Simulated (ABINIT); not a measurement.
**Geometry relaxation of TiRh (part 1 of 4)**

The run: geometry relaxation of TiRh (P4/mmm, 2 atoms in the cell). Method and program: Kohn-Sham DFT of a periodic cell, LDA, JTH PAW LDA v2.0, no spin polarisation (ABINIT 10.8.3).

The structure derives from an entry of the Crystallography Open Database.

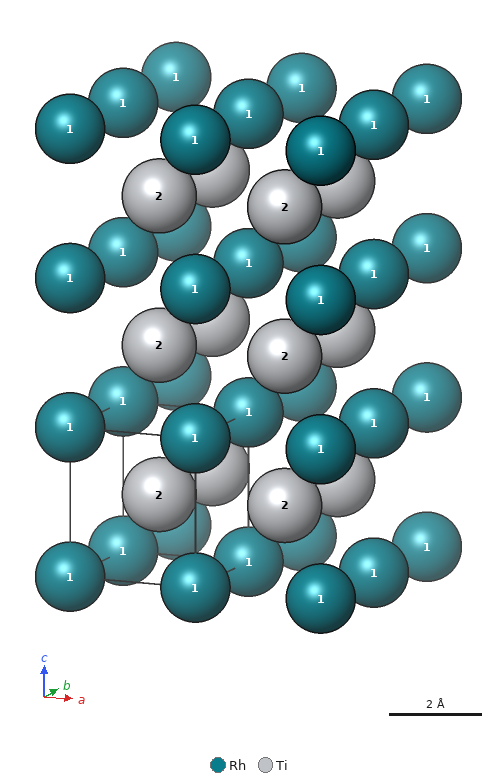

**Figure 1.** The input geometry (spheres-only view of the cell of the calculation, repeated 2 × 2 × 3, seen slightly off an axis; atoms are numbered from 1 in the order of the input). An atom can appear more than once, as a periodic image.

### Summary

```json
{"quantity": "outcome", "value": "converged"}
{"quantity": "space group (tolerance 0.01 Å)", "value": "P4/mmm (123)"}
{"quantity": "electrons treated", "value": "29"}
{"quantity": "free energy", "value": "−4638.3328 eV"}
{"quantity": "Fermi energy", "value": "13.113 eV"}
{"quantity": "gap on the k-point mesh", "value": "none (metallic)"}
{"quantity": "pressure", "value": "−0.03 GPa"}
{"quantity": "final volume", "value": "28.20 Å³"}
{"quantity": "largest force (length of the vector) at the end", "value": "under 0.001 eV/Å"}
{"quantity": "final cell", "value": "a = 2.898 Å, b = 2.898 Å, c = 3.358 Å, α = 90.00°, β = 90.00°, γ = 90.00°"}
{"quantity": "hardware", "value": "1 thread of Arm Neoverse V1, 24 GiB of memory available, shared host"}
{"quantity": "wall time", "value": "4.3 min"}
{"quantity": "peak memory", "value": "0.11 GiB"}
```

### Input file
```
# Pseudopotentials
pp_dirpath "./"
pseudos "Rh.LDA_PW-JTH.xml, Ti.LDA_PW-JTH.xml"

# Structure
acell 5.6465016604 5.6465016604 6.3305825175
rprim
     1.0000000000     0.0000000000     0.0000000000
     0.0000000000     1.0000000000     0.0000000000
     0.0000000000     0.0000000000     1.0000000000
ntypat 2
znucl 45 22
natom 2
typat 1 2
xcart
     0.0000000000     0.0000000000     0.0000000000
     1.4940000000     1.4940000000     1.6750000000 Angstrom
chkprim 0
chksymtnons 0
tolsym 1.0e-6

# Plane-wave basis
ecut 16.0
pawecutdg 32.0

# k points
kptopt 1
ngkpt 9 9 8
nshiftk 1
shiftk 0.0 0.0 0.0

# Exchange and correlation
ixc 7

# Bands and occupations
nband 19
occopt 3
tsmear 0.05 eV

# SCF cycle
nstep 100
tolvrs 1.0e-9

# Output
iomode 3
prtwf 0
prtden 0
prteig 0
prtebands 0

# Relaxation
ionmov 2
ntime 60
tolmxf 0.0005
optcell 2
dilatmx 1.08
ecutsm 0.5
```

Command:
```bash
abinit run.abi > log 2>&1
```

### The program's output
```
.Version 10.8.3 of ABINIT
 Symmetries : space group P4/m m m (#123); Bravais tP (primitive tetrag.)
================================================================================
 Values of the parameters that define the memory need of the present run
     intxc =       0    ionmov =       2      iscf =      17    lmnmax =      18
     lnmax =       6     mgfft =      27  mpssoang =       3    mqgrid =    3001
     natom =       2  nloc_mem =       2    nspden =       1   nspinor =       1
    nsppol =       1      nsym =      16    n1xccc =       1    ntypat =       2
    occopt =       3   xclevel =       1
       mpw =         793          nfft =       15552          nkpt =          75
 PAW method is used; the additional fine FFT grid is defined by:
   mgfftf=        36    nfftf =     36864
================================================================================
================================================================================

--------------------------------------------------------------------------------
------------- Echo of variables that govern the present computation ------------
--------------------------------------------------------------------------------
 -outvars: echo values of preprocessed input variables --------
            acell      5.6465016604E+00  5.6465016604E+00  6.3305825175E+00 Bohr
              amu      1.02905500E+02  4.78800000E+01
          chkprim           0
      chksymtnons           0
          dilatmx      1.08000000E+00
             ecut      1.60000000E+01 Hartree
           ecutsm      5.00000000E-01 Hartree
           ionmov           2
                       outvar_i_n : Printing only first  50 k-points.
              ixc           7
                       outvar_i_n : Printing only first  50 k-points.
         kptrlatt        9    0    0      0    9    0      0    0    8
          kptrlen      5.06446601E+01
            natom           2
            nband          19
            ngfft          24      24      27
          ngfftdg          32      32      36
             nkpt          75
            nstep         100
             nsym          16
            ntime          60
           ntypat           2
                       prtocc : prtvol=0, do not print more k-points.
           occopt           3
          optcell           2
        pawecutdg      3.20000000E+01 Hartree
           prtden           0
        prtebands           0
           prteig           0
            prtwf           0
          spgroup         123
           tolmxf      5.00000000E-04
           tolsym      1.00000000E-06
           tolvrs      1.00000000E-09
           tsmear      1.83746611E-03 Hartree
            typat      1  2
           useylm           1
                       outvars : Printing only first  50 k-points.
           xangst      0.0000000000E+00  0.0000000000E+00  0.0000000000E+00
                       1.4939999990E+00  1.4939999990E+00  1.6749999989E+00
            xcart      0.0000000000E+00  0.0000000000E+00  0.0000000000E+00
                       2.8232508302E+00  2.8232508302E+00  3.1652912587E+00
             xred      0.0000000000E+00  0.0000000000E+00  0.0000000000E+00
                       5.0000000000E-01  5.0000000000E-01  5.0000000000E-01
            znucl       45.00000   22.00000

================================================================================

 chkinp: Checking input parameters for consistency.

================================================================================
== DATASET  1 ==================================================================

--- !DatasetInfo
iteration_state: {dtset: 1, }
dimensions: {natom: 2, nkpt: 75, mband: 19, nsppol: 1, nspinor: 1, nspden: 1, mpw: 793, }
cutoff_energies: {ecut:  16.0, pawecutdg:  32.0, }
electrons: {nelect:   2.90000000E+01, charge:   0.00000000E+00, occopt:   3.00000000E+00, tsmear:   1.83746611E-03, }
meta: {optdriver: 0, ionmov: 2, optcell: 2, iscf: 17, paral_kgb: 0, }
...

 Exchange-correlation functional for the present dataset will be:
  LDA: Perdew-Wang 92 LSD fit to Ceperley-Alder data - ixc=7
  J.P.Perdew and Y.Wang, PRB 45, 13244 (1992)

 Real(R)+Recip(G) space primitive vectors, cartesian coordinates (Bohr,Bohr^-1):
 R(1)=  5.6465017  0.0000000  0.0000000  G(1)=  0.1771008  0.0000000  0.0000000
 R(2)=  0.0000000  5.6465017  0.0000000  G(2)=  0.0000000  0.1771008  0.0000000
 R(3)=  0.0000000  0.0000000  6.3305825  G(3)=  0.0000000  0.0000000  0.1579633
 Unit cell volume ucvol=  2.0183784E+02 bohr^3
 Angles (23,13,12)=  9.00000000E+01  9.00000000E+01  9.00000000E+01 degrees

 Coarse grid specifications (used for wave-functions):

 getcut: wavevector=  0.0000  0.0000  0.0000  ngfft=  24  24  27
         ecut(hartree)=     18.662   => boxcut(ratio)=   2.11194

 Fine grid specifications (used for densities):

 getcut: wavevector=  0.0000  0.0000  0.0000  ngfft=  32  32  36
         ecut(hartree)=     37.325   => boxcut(ratio)=   2.06066

--- Pseudopotential description ------------------------------------------------
- pspini: atom type   1  psp file is ./Rh.LDA_PW-JTH.xml
 Pseudopotential format is: paw10
 basis_size (lnmax)=  6 (lmn_size= 18), orbitals=   0   0   1   1   2   2
 Spheres core radius: rc_sph= 2.21251062
 Shapefunction is SIN type: shapef(r)=[sin(pi*r/rshp)/(pi*r/rshp)]**2
 Radius for shape functions =  2.00372819
 Compensation charge density is not taken into account in XC energy/potential

- pspini: atom type   2  psp file is ./Ti.LDA_PW-JTH.xml
 Pseudopotential format is: paw10
 basis_size (lnmax)=  6 (lmn_size= 18), orbitals=   0   0   1   1   2   2
 Spheres core radius: rc_sph= 2.30802695
 Shapefunction is BESSEL type: shapef(r,l)=aa(1,l)*jl(q(1,l)*r)+aa(2,l)*jl(q(2,l)*r)
 Radius for shape functions =  2.01037111
 Compensation charge density is not taken into account in XC energy/potential

   1.34563195E+03                                ecore*ucvol(ha*bohr**3)
--------------------------------------------------------------------------------

================================================================================

=== [ionmov= 2] Broyden-Fletcher-Goldfarb-Shanno method (forces)
================================================================================

--- Iteration: ( 1/60) Internal Cycle: (1/1)
--------------------------------------------------------------------------------

---SELF-CONSISTENT-FIELD CONVERGENCE--------------------------------------------

--- !BeginCycle
iteration_state: {dtset: 1, itime: 1, icycle: 1, }
solver: {iscf: 17, nstep: 100, nline: 4, wfoptalg: 10, }
tolerances: {tolvrs: 1.00E-09, }
...

     iter   Etot(hartree)      deltaE(h)  residm     nres2
 ETOT  1  -166.79773400977    -1.668E+02 1.262E+01 3.333E+01
 ETOT  2  -171.18927676797    -4.392E+00 3.044E-01 1.259E+02
 ETOT  3  -170.57520934235     6.141E-01 1.737E-01 3.208E+01
 ETOT  4  -170.58970776426    -1.450E-02 1.725E-01 3.038E+01
 ETOT  5  -170.56190016273     2.781E-02 4.045E-02 2.384E+01
 ETOT  6  -170.56751502978    -5.615E-03 5.115E-03 2.529E+01
 ETOT  7  -170.56007839214     7.437E-03 5.438E-02 1.652E+02
 ETOT  8  -167.37973433931     3.180E+00 8.197E-01 1.043E+02
 ETOT  9  -183.48483996437    -1.611E+01 3.985E+00 1.279E+03
 ETOT 10  -172.91017264374     1.057E+01 1.626E+00 8.233E+02
 ETOT 11  -172.96243607443    -5.226E-02 6.382E-01 7.099E+02
 ETOT 12  -170.36685466302     2.596E+00 7.658E-01 2.120E+01
 ETOT 13  -170.50937639988    -1.425E-01 2.614E-01 1.209E+01
 ETOT 14  -170.50585917228     3.517E-03 7.264E-01 1.085E+01
 ETOT 15  -170.48980449050     1.605E-02 3.734E-02 7.972E+00
 ETOT 16  -170.46838327656     2.142E-02 1.868E-02 6.367E+00
 ETOT 17  -170.48778504673    -1.940E-02 1.545E-01 1.160E+01
 ETOT 18  -170.45575821457     3.203E-02 8.539E-03 1.613E+00
 ETOT 19  -170.45443667652     1.322E-03 2.079E-02 1.113E+00
 ETOT 20  -170.45327259475     1.164E-03 2.807E-03 2.880E-01
 ETOT 21  -170.45307462484     1.980E-04 1.343E-03 6.644E-02
 ETOT 22  -170.45293513531     1.395E-04 2.180E-04 3.568E-03
 ETOT 23  -170.45293840451    -3.269E-06 8.760E-05 1.145E-03
 ETOT 24  -170.45293747349     9.310E-07 1.181E-04 2.574E-04
 ETOT 25  -170.45293716860     3.049E-07 6.076E-05 1.767E-06
 ETOT 26  -170.45293720182    -3.322E-08 1.761E-04 1.014E-07
 ETOT 27  -170.45293720228    -4.619E-10 7.692E-04 6.742E-08
 ETOT 28  -170.45293720216     1.212E-10 2.428E-03 4.805E-09
 ETOT 29  -170.45293720216     1.791E-12 4.985E-03 8.353E-10

 At SCF step   29       nres2   =  8.35E-10 < tolvrs=  1.00E-09 =>converged.

 Cartesian components of stress tensor (hartree/bohr^3)
  sigma(1 1)=  4.30129300E-04  sigma(3 2)=  0.00000000E+00
  sigma(2 2)=  4.30129300E-04  sigma(3 1)=  0.00000000E+00
  sigma(3 3)=  3.25715958E-04  sigma(2 1)=  0.00000000E+00

--- !ResultsGS
iteration_state: {dtset: 1, itime: 1, icycle: 1, }
comment   : Summary of ground state results
lattice_vectors:
- [  5.6465017,   0.0000000,   0.0000000, ]
- [  0.0000000,   5.6465017,   0.0000000, ]
- [  0.0000000,   0.0000000,   6.3305825, ]
lattice_lengths: [   5.64650,    5.64650,    6.33058, ]
lattice_angles: [ 90.000,  90.000,  90.000, ] # degrees, (23, 13, 12)
lattice_volume:   2.0183784E+02
convergence: {deltae:  1.791E-12, res2:  8.353E-10, residm:  4.985E-03, diffor: null, }
etotal    :  -1.70452937E+02
entropy   :   0.00000000E+00
fermie    :   4.49250363E-01
cartesian_stress_tensor: # hartree/bohr^3
- [  4.30129300E-04,   0.00000000E+00,   0.00000000E+00, ]
- [  0.00000000E+00,   4.30129300E-04,   0.00000000E+00, ]
- [  0.00000000E+00,   0.00000000E+00,   3.25715958E-04, ]
pressure_GPa:  -1.1631E+01
xred      :
- [  0.0000E+00,   0.0000E+00,   0.0000E+00, Rh]
- [  5.0000E-01,   5.0000E-01,   5.0000E-01, Ti]
cartesian_forces: # hartree/bohr
- [ -0.00000000E+00,  -0.00000000E+00,  -0.00000000E+00, ]
- [ -0.00000000E+00,  -0.00000000E+00,  -0.00000000E+00, ]
force_length_stats: {min:   0.00000000E+00, max:   0.00000000E+00, mean:   0.00000000E+00, }
...

 Integrated electronic density in atomic spheres:
 ------------------------------------------------
 Atom  Sphere_radius  Integrated_density
    1        2.21251         14.92392457
    2        2.30803         10.19009176

---OUTPUT-----------------------------------------------------------------------

 Cartesian coordinates (xcart) [bohr]
  0.00000000000000E+00  0.00000000000000E+00  0.00000000000000E+00
  2.82325083020000E+00  2.82325083020000E+00  3.16529125875000E+00
 Reduced coordinates (xred)
  0.00000000000000E+00  0.00000000000000E+00  0.00000000000000E+00
  5.00000000000000E-01  5.00000000000000E-01  5.00000000000000E-01
 Cartesian forces (fcart) [Ha/bohr]; max,rms= 0.00000E+00 0.00000E+00 (free atoms)
 -0.00000000000000E+00 -0.00000000000000E+00 -0.00000000000000E+00
 -0.00000000000000E+00 -0.00000000000000E+00 -0.00000000000000E+00
 Gradient of E wrt nuclear positions in reduced coordinates (gred)
  0.00000000000000E+00  0.00000000000000E+00  0.00000000000000E+00
  0.00000000000000E+00  0.00000000000000E+00  0.00000000000000E+00
 Scale of Primitive Cell (acell) [bohr]
  5.64650166040000E+00  5.64650166040000E+00  6.33058251750000E+00
 Real space primitive translations (rprimd) [bohr]
  5.64650166040000E+00  0.00000000000000E+00  0.00000000000000E+00
  0.00000000000000E+00  5.64650166040000E+00  0.00000000000000E+00
  0.00000000000000E+00  0.00000000000000E+00  6.33058251750000E+00
 Unitary Cell Volume (ucvol) [Bohr^3]=  2.01837842130082E+02
 Angles (23,13,12)= [degrees]
  9.00000000000000E+01  9.00000000000000E+01  9.00000000000000E+01
 Lengths [Bohr]
  5.64650166040000E+00  5.64650166040000E+00  6.33058251750000E+00
 Stress tensor in cartesian coordinates (strten) [Ha/bohr^3]
  4.30129300102423E-04  0.00000000000000E+00  0.00000000000000E+00
  0.00000000000000E+00  4.30129300102410E-04  0.00000000000000E+00
  0.00000000000000E+00  0.00000000000000E+00  3.25715958197935E-04
 Total energy (etotal) [Ha]= -1.70452937202162E+02

--- Iteration: ( 2/60) Internal Cycle: (1/1)
--------------------------------------------------------------------------------

---SELF-CONSISTENT-FIELD CONVERGENCE--------------------------------------------

--- !BeginCycle
iteration_state: {dtset: 1, itime: 2, icycle: 1, }
solver: {iscf: 17, nstep: 100, nline: 4, wfoptalg: 10, }
tolerances: {tolvrs: 1.00E-09, }
...

     iter   Etot(hartree)      deltaE(h)  residm     nres2
 ETOT  1  -170.48776092260    -1.705E+02 4.646E+00 1.162E+01
 ETOT  2  -170.61431991598    -1.266E-01 5.550E+00 9.509E+01
 ETOT  3  -170.45295035598     1.614E-01 9.051E-01 3.953E+00
 ETOT  4  -170.45746302034    -4.513E-03 1.180E-01 1.004E+00
 ETOT  5  -170.45507386813     2.389E-03 2.813E-02 3.858E-02
 ETOT  6  -170.45508038945    -6.521E-06 2.813E-04 3.415E-02
 ETOT  7  -170.45500560179     7.479E-05 4.755E-04 9.219E-04
 ETOT  8  -170.45500923720    -3.635E-06 1.374E-04 1.380E-04
 ETOT  9  -170.45500918580     5.140E-08 4.137E-05 1.117E-05
 ETOT 10  -170.45500917548     1.032E-08 2.225E-04 3.551E-07
 ETOT 11  -170.45500917547     6.366E-12 1.112E-04 1.766E-07
 ETOT 12  -170.45500917497     4.996E-10 2.155E-04 5.352E-09
 ETOT 13  -170.45500917496     1.353E-11 1.327E-04 2.489E-10

 At SCF step   13       nres2   =  2.49E-10 < tolvrs=  1.00E-09 =>converged.

 Cartesian components of stress tensor (hartree/bohr^3)
  sigma(1 1)=  2.01865474E-04  sigma(3 2)=  0.00000000E+00
  sigma(2 2)=  2.01865474E-04  sigma(3 1)=  0.00000000E+00
  sigma(3 3)=  1.00129346E-04  sigma(2 1)=  0.00000000E+00
```
